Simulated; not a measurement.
MnHg: several calculations on one system

Part 1: Relaxation

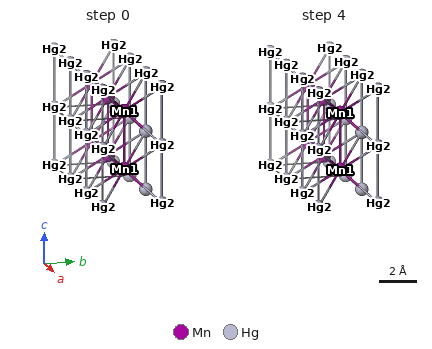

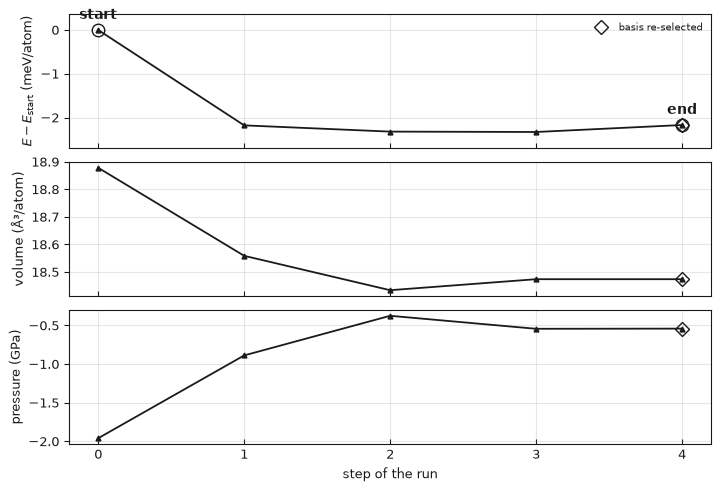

First and last geometry of a relaxation of solid MnHg (set up in P4/mmm), with the history of the run. A ball-and-stick model of the cell of the calculation, repeated 3 × 1 × 2 with one cell outlined, seen slightly off an axis.

Case: biaxial strain in the a-b plane of +2.0 %; c and atoms relaxed.

Method: DFT PBE, scalar-relativistic, plane waves, PAW.

Input
```yaml
crystal:
  lattice:
    - [3.3884879532, 0.0, 0.0]
    - [0.0, 3.3884879532, 0.0]
    - [0.0, 0.0, 3.2883766372]
  atoms:
    - { symbol: Mn, position: [0.5, 0.5, 0.5], spin: 4.3 }
    - { symbol: Hg, position: [0.0, 0.0, 0.0] }
basis:
  ecutwfc: 420
kpoints:
  mp_grid: { grid: [12, 12, 12] }
hamiltonian:
  xc: pbe
scf:
  occupations: { method: gaussian, width: 0.1 }
output:
  forces: true
  stress: true
  eigenvalues: true
  populations: true
magnetization:
  spin_polarized: true
relax:
  adjacent_minimum: "off"
  f_tol: 0.008
  max_steps: 40
  cell: { stress_tol: 0.015, fix: [a, b, gamma] }
```

### Did the run converge, and what did it change?

It converged. The atoms keep their places relative to the cell (all moves are under 0.005 Å). The volume changes by −2.1 %, with a = b unchanged at 3.388 Å, c 3.288 → 3.218 Å (−2.1 %). Near-neighbour distances that change, for instance: Hg2–Hg2 3.288 → 3.218 Å, Mn1–Mn1 3.288 → 3.218 Å, Mn1–Hg2 2.906 → 2.886 Å. The space group stays P4/mmm (No. 123). After 3 accepted moves (4 points after the start) the energy has fallen by 2.2 meV per atom. All forces vanish by symmetry, so only the cell relaxes. The pressure goes from −1.96 to −0.54 GPa. The SCF was repeated once at an unchanged geometry on a basis and grid sized afresh for the cell, which shifted the energy by 0.2 meV per atom at most.

Part 2: Relaxation

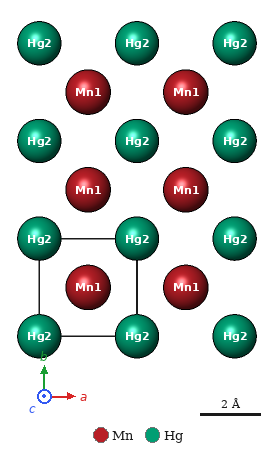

This is the input geometry for a relaxation of a crystal of MnHg (set up in P4/mmm). Style: spheres-only. Shown: the cell of the calculation, repeated 2 × 3 × 1 with one cell outlined, along the c axis.

Computed with DFT PBE, scalar-relativistic, plane waves, PAW.

The input:
```yaml
crystal:
  lattice:
    - [3.288, 0.0, 0.0]
    - [0.0, 3.288, 0.0]
    - [0.0, 0.0, 3.313]
  atoms:
    - { symbol: Mn, position: [0.5, 0.5, 0.5], spin: 4.23 }
    - { symbol: Hg, position: [0.0, 0.0, 0.0] }
basis:
  ecutwfc: 420
kpoints:
  mp_grid: { grid: [12, 12, 12] }
hamiltonian:
  xc: pbe
scf:
  occupations: { method: gaussian, width: 0.1 }
output:
  forces: true
  stress: true
  eigenvalues: true
  populations: true
magnetization:
  spin_polarized: true
relax:
  adjacent_minimum: "off"
  f_tol: 0.005
  max_steps: 80
  cell: { stress_tol: 0.05 }
```

Predict the outcome.

No atom moves by more than 0.005 Å relative to the cell. Cell: a = b 3.288 → 3.322 Å (+1.0 %), c 3.313 → 3.328 Å (+0.5 %). Volume +2.6 %. Near-neighbour distances that change, for instance: Mn1–Hg2 2.855 → 2.879 Å. The space group (tolerance 0.01 Å) goes from P4/mmm (No. 123) to Pm-3m (No. 221). After 3 accepted moves (4 points after the start) the energy has fallen by 2.9 meV per atom. All forces vanish by symmetry, so only the cell relaxes. Pressure: 2.02 GPa at the start and 0.00 GPa at the end. The SCF was repeated once at an unchanged geometry on a basis and grid sized afresh for the cell, which shifted the energy by 0.2 meV per atom at most.

After the run, drawn alike:

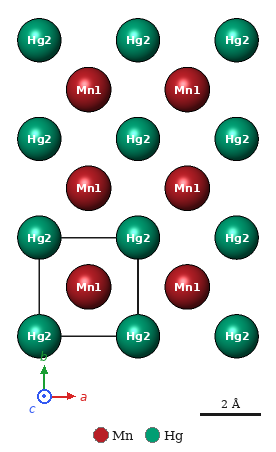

Part 3: A change

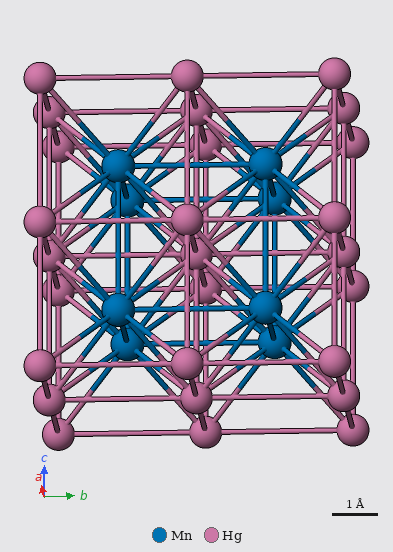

The starting point is solid MnHg. A ball-and-stick model of the cell of the calculation, repeated 2 × 2 × 2 with one cell outlined, seen from a free direction.

Computed with an electronic-structure code, DFT PBE, scalar-relativistic, plane waves, PAW. (plane-wave cutoff 420 eV; k-point mesh 12 × 12 × 12; occupations gaussian; smearing width 0.1 eV; collinear spin)

Now this is done to it. Biaxial strain in the a–b plane, −6.0 %, is applied. The c axis and the atoms are relaxed.

**What does the calculation give for the changed structure?**

The volume changes by −0.8 %, with a = b 3.322 → 3.123 Å (−6.0 %), c 3.328 → 3.736 Å (+12.2 %). The atoms keep their places relative to the cell (all moves are under 0.005 Å). Some distances before and after: Mn–Mn 3.324 → 3.123 to 3.736 Å, Hg–Hg 3.324 → 3.123 to 3.736 Å, Hg–Mn 2.879 → 2.892 Å. The space group (tolerance 0.01 Å) goes from Pm-3m (No. 221) to P4/mmm (No. 123). It costs 4.1 meV per atom. The absolute magnetisation per cell goes from 4.20 to 4.13 μB (net moment 3.94 and 3.86 μB).

The changed structure in the same view:

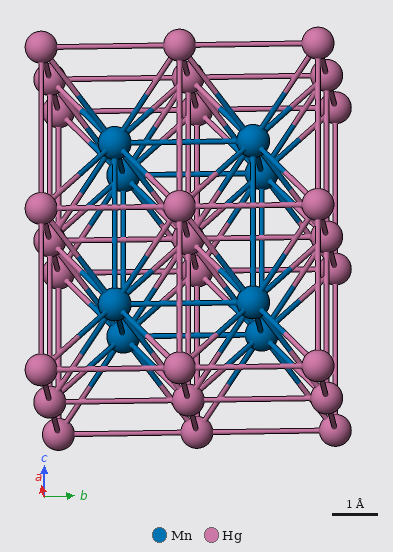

Wall times with 2 atoms in the input, where recorded: PBE single point, 23 s; PBE cell relaxation (3 runs), 35 s to 1.7 min each. They ran on one thread of Intel Xeon Platinum 8488C (Sapphire Rapids), where recorded. Launch command of the longest: `dft run input.yaml --threads 1 --pin off --max-ram 2560MiB --backend cpu --events-out ev --progress --plain --runs-dir out`. This isn't a like-for-like benchmark. Some hosts were shared, and the program was a development build.
